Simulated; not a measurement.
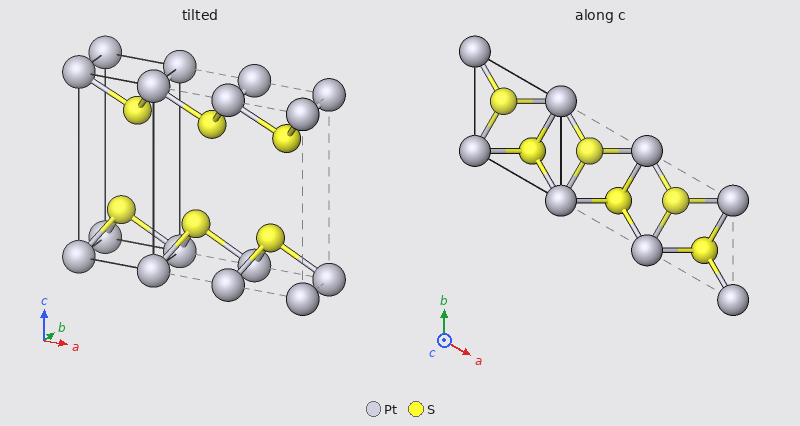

View slightly off an axis and along the c axis, drawn as a ball-and-stick model. A 3×1×1 array of cells is drawn; the conventional unit cell has the solid edges. Cell: a = 3.575 Å, b = 3.575 Å, c = 6.430 Å, α = 90.00°, β = 90.00°, γ = 120.00°.

Describe the crystal.

- The formula is PtS$_{2}$.
- Its lattice is primitive hexagonal, its space group P3m1 (No. 156).
- One cell contains 1 Pt, 2 S, 3 atoms in all.
- Pt is coordinated by six S in a distorted octahedral arrangement at about 2.4 to 2.5 Å. S is linked to three Pt in a trigonal pyramidal arrangement at about 2.4 to 2.5 Å.
- The bonds build PtS2 layers parallel to (001).

Its origin is a structure as deposited in the Crystallography Open Database. The cell was then strained or its atoms displaced on purpose. It went into a calculation with the program.

At this level of theory the run's own cell isn't at rest (force components up to 1.2 eV/Å), so its distances can differ from those at equilibrium, the more so the softer the solid.

Time and hardware: the PBE single point with spin-orbit coupling behind this (3 atoms in its input) took 9.1 s (wall time) on 4 threads of Arm Neoverse V2, with a peak memory of 0.62 GiB. The host was shared, so the time is rough. The program was a development build.
